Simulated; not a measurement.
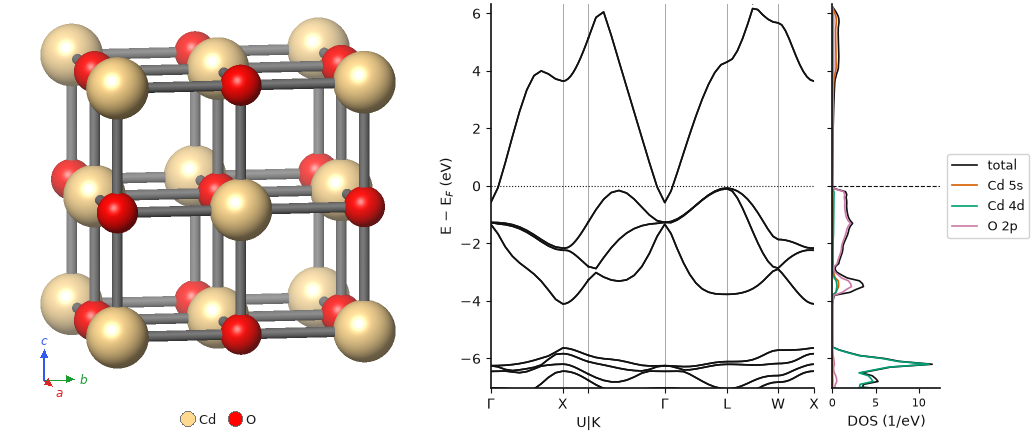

Write a caption that states what the plot shows.

Band structure and density of states of CdO, space group Fm-3m, 2 atoms in the cell, beside the structure. Method: DFT PBE, spin-orbit coupling, plane waves, PAW, 16×16×16 k mesh, Gaussian smearing of 0.1 eV. Energies are counted from the Fermi level. The partial curves are projected on Löwdin-orthogonalised atomic shells.

A metal: 2 spinor bands cross the Fermi level along this path (the two partners of a degenerate pair count as two). The first band beyond the electron count dips to 0.58 eV below the Fermi level at Γ, under the top of the band before it at L: an overlap of 0.51 eV. The holes that balance these electrons are too few to show here, so the Fermi level is uncertain on this mesh. At X the nearest levels lie 2.16 eV below and 3.64 eV above the Fermi level. The density of states at the Fermi level isn't well fixed here: it changes fast, and within 0.3 eV it runs from 0.009 to 1.7 per eV and cell.

Cost: the PBE single point with spin-orbit coupling behind this (2 atoms in its input) took 37 s on one thread of Arm Neoverse V1, with a peak memory of 0.48 GiB. The host was shared with other jobs. The program was a development build.
